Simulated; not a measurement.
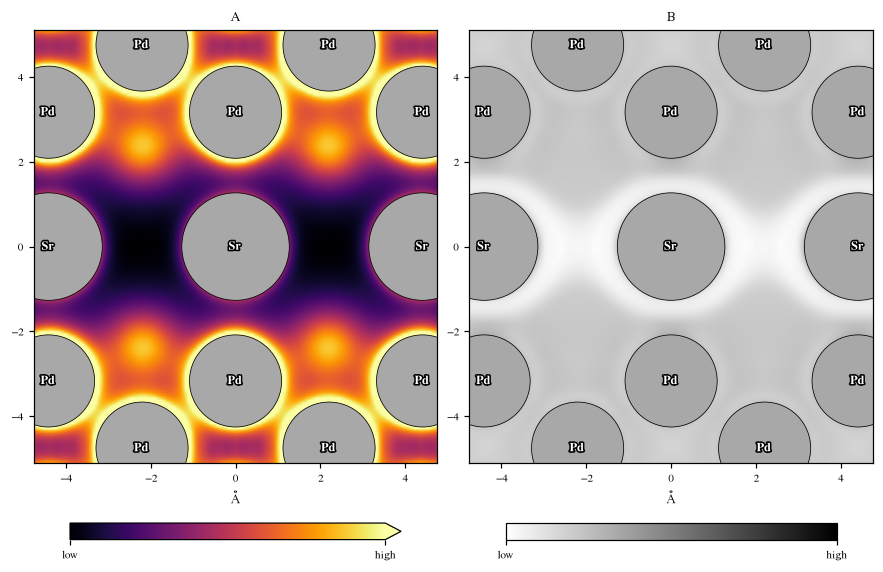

SrPd5: 2 fields on the (110) plane of the conventional cell, with unlabelled colour scales. Grey discs cover the atomic cores.

Space group P6/mmm; changed on purpose from its base cell (volume × 1.06, shape and atoms relaxed); computed pressure about −6 GPa in this cell.

Method: DFT PBEsol, scalar-relativistic, plane waves, PAW.

Q: Match the panels to the quantities (electron localisation function and valence pseudo-density).

A: Panel A: valence pseudo-density. Panel B: electron localisation function. From the grid: Pd–Pd (2.71 Å): the density is about 0.32 e/Å³ at the midpoint; the ELF is about 0.20 at the midpoint: no shared electron pair shows on this line. Sr–Pd (3.17 Å): the density is about 0.13 e/Å³ at the midpoint; the ELF is about 0.10 at the midpoint (no shared electron pair shows on this line).

A run of the PBEsol fixed-volume relaxation behind this (6 atoms in its input) took 94 s (wall time) on one thread of Intel Xeon Platinum 8124M (Skylake/Cascade Lake), with a peak memory of 0.76 GiB. The host was shared with other jobs. The program was a development build.
